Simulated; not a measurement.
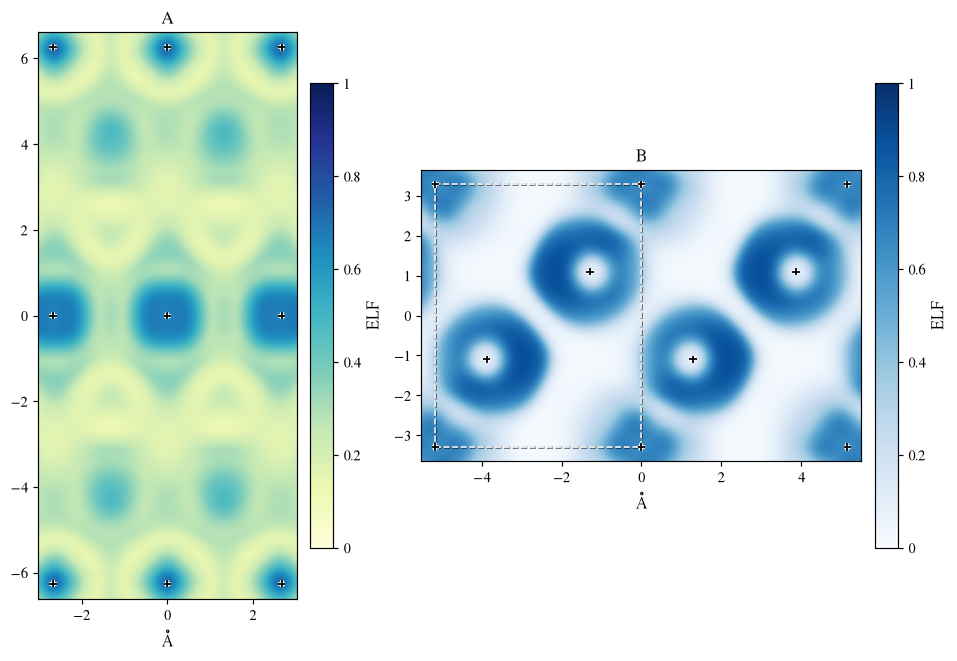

The ELF of 2 systems, each on a plane through atoms (crosses mark nuclei in the plane).

Theory: Kohn-Sham DFT of a periodic cell, r2SCAN, built-in PAW.

System 1: NiPt, the (010) plane of the conventional cell. Space group R-3m; a cell that goes back to a database of computed crystals (as listed there, or changed since), not necessarily the ambient phase; computed pressure about 9 GPa in this cell; spin-polarised.

```
Pt Ni
1.0
     2.67061    0.00000    0.00000
    -1.33531    2.31282    0.00000
     0.00000    0.00000   12.51744
Pt Ni
3 3
Direct
  0.33333 0.66667 0.16667
  0.00000 0.00000 0.50000
  0.66667 0.33333 0.83333
  0.00000 0.00000 0.00000
  0.66667 0.33333 0.33333
  0.33333 0.66667 0.66667
```

System 2: PtSe2, the (110) plane of the conventional cell. Space group P-3m1; computed pressure about −3 GPa in this cell.

```yaml
crystal:
  lattice:
    - [3.79704, 0.00000, 0.00000]
    - [-1.89852, 3.28833, 0.00000]
    - [0.00000, 0.00000, 5.16128]
  atoms:
    - { symbol: Pt, position: [0.00000, 0.00000, 0.00000] }
    - { symbol: Se, position: [0.66667, 0.33333, 0.75000] }
    - { symbol: Se, position: [0.33333, 0.66667, 0.25000] }
```

> Which map belongs to which system?

Panel A is system 1, NiPt: the plane holds Pt and Ni. Pt–Pt (2.67 Å): the ELF is about 0.30 at the midpoint; no localised pair shows between them. Panel B is system 2, PtSe2: the plane holds Pt and Se. Pt–Se (2.54 Å): the ELF is about 0.50 at the midpoint.

Of two timed runs behind this (r2SCAN single point; inputs of 2 to 3 atoms), the shorter took 3.3 s of wall time and the longer 12 s, on 2 threads of Intel Xeon 6975P-C (Granite Rapids). Launch command: `dft run input.yaml --threads 2 --pin off --max-ram 5632MiB --backend cpu --events-out ev --progress --plain --runs-dir out`. The hosts were shared with other jobs. The program was a development build.
